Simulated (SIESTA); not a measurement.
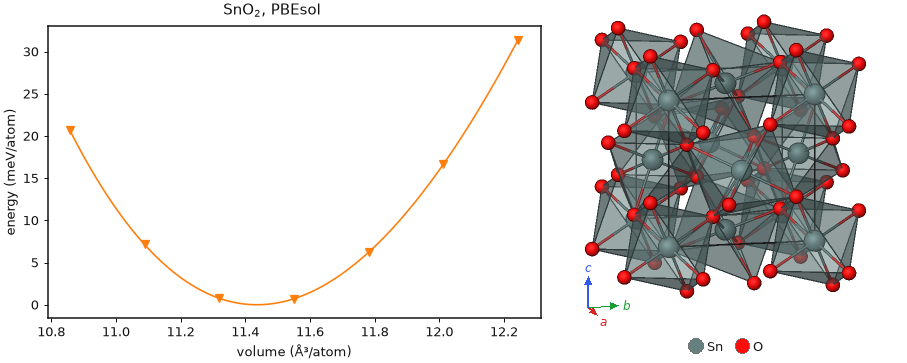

The plot gives the computed energy against volume for SnO₂, space group Pa-3 (No. 205). The conventional cell is drawn beside the plot.

Starting cell:
```
CELL_PARAMETERS angstrom
5.17526 0.00000 0.00000
0.00000 5.17526 0.00000
0.00000 0.00000 5.17526
ATOMIC_POSITIONS crystal
Sn 0.00000 0.00000 0.00000
Sn 0.50000 0.00000 0.50000
Sn 0.50000 0.50000 0.00000
Sn 0.00000 0.50000 0.50000
O 0.66110 0.83890 0.16110
O 0.83890 0.16110 0.66110
O 0.16110 0.66110 0.83890
O 0.33890 0.33890 0.33890
O 0.66110 0.66110 0.66110
O 0.83890 0.33890 0.16110
O 0.16110 0.83890 0.33890
O 0.33890 0.16110 0.83890
```

Calculation (SIESTA 5.4.2): DFT in numerical atomic orbitals with pseudopotentials, no spin polarisation; energies at scaled volumes of the given cell, shape and fractions fixed, counted from the fit's minimum, third-order Birch-Murnaghan fit. Level: PBEsol.

- k mesh: 4×4×4
- occupations: Fermi–Dirac
- smearing width: 0.05 eV
- potentials: PseudoDojo 0.4 standard, converted to PSML, two zetas on semicore shells
- program settings: basis DZP, mesh cutoff 800 Ry

From this curve and the settings, what does the calculation give for the pressure at the same points?

The pressure falls from 12.06 GPa at volume 10.86 Å³/atom to −11.63 GPa at 12.24 Å³/atom, and changes sign near 11.44 Å³/atom.

```csv
volume (Å³/atom),pressure (GPa)
10.86,12.06
11.09,6.83
11.32,2.16
11.55,-2.00
11.78,-5.56
12.01,-8.79
12.24,-11.63
```

Limits of the calculation: mulliken charges of long orbitals; the atomic fractions, and in a volume scan the shape, are frozen while scaling, which makes layered, chain and framework solids too stiff.

The PBEsol equation of state behind this (12 atoms in its input) needed 31 min on one thread of Arm Neoverse V1. The host was shared, so the time is rough.
